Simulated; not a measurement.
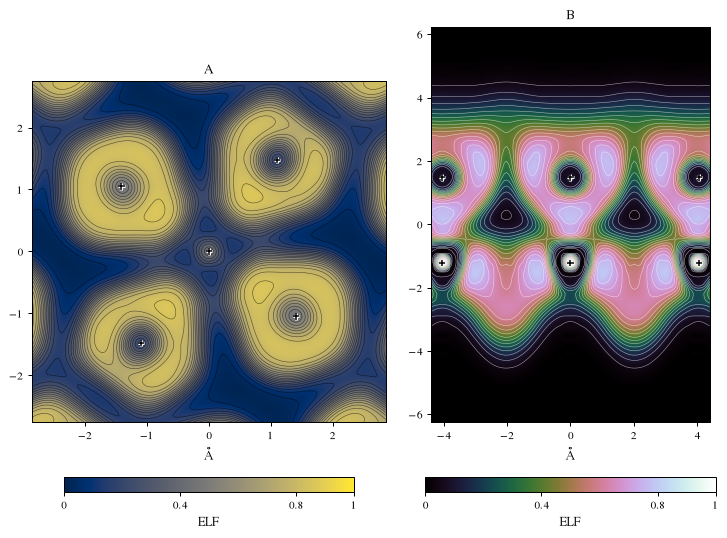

The electron localisation function of 2 systems, each on a plane through atoms (crosses mark nuclei in the plane).

Computed with DFT PBE, scalar-relativistic, plane waves, PAW.

System 1: SiO2, the (111) plane of the conventional cell. Space group P4₂/mnm; a cell that goes back to a database of computed crystals (as listed there, or changed since), not necessarily the ambient phase; PAW files of the earlier set (soft_1).

System 2: AlAs (slab), the (100) plane of the calculation cell, a cut from vacuum to vacuum. Not relaxed (largest force 0.7 eV/Å); PAW files of the earlier set (soft_1).

```cif
data_structure
_symmetry_space_group_name_H-M 'P 1'
_symmetry_Int_Tables_number 1
_cell_length_a 4.0499
_cell_length_b 4.0499
_cell_length_c 19.5833
_cell_angle_alpha 90.000
_cell_angle_beta 90.000
_cell_angle_gamma 120.000
_cell_volume 278.16
loop_
_atom_site_label
_atom_site_type_symbol
_atom_site_fract_x
_atom_site_fract_y
_atom_site_fract_z
_atom_site_occupancy
As1 As 0.00000 0.00000 0.20426 1
Al1 Al 0.33333 0.66667 0.24647 1
As2 As 0.33333 0.66667 0.38411 1
Al2 Al 0.66667 0.33333 0.41277 1
```

### Which map belongs to which system?

Panel A is system 1, SiO2: the plane holds Si and O. Si–O (1.77 Å): the ELF peaks at about 0.85 between the atoms. Panel B is system 2, AlAs: the plane holds Al and As. Al–As (2.70 Å): the ELF peaks at about 0.80 between the atoms, as expected for a covalent bond.

Wall times: PBE single point (4 atoms), 3.5 s on one thread of AMD EPYC 9R45 (Zen 5); PBE cell relaxation (6 atoms), 6.4 s on 4 threads of Arm Neoverse V1. Launch command of the longer: `dft run input.yaml --threads 4 --pin off --max-ram 8192MiB --backend cpu --events-out ev --progress --plain --runs-dir out`. Each time covers all that its run computed. The hosts were shared with other jobs. The program was a development build.
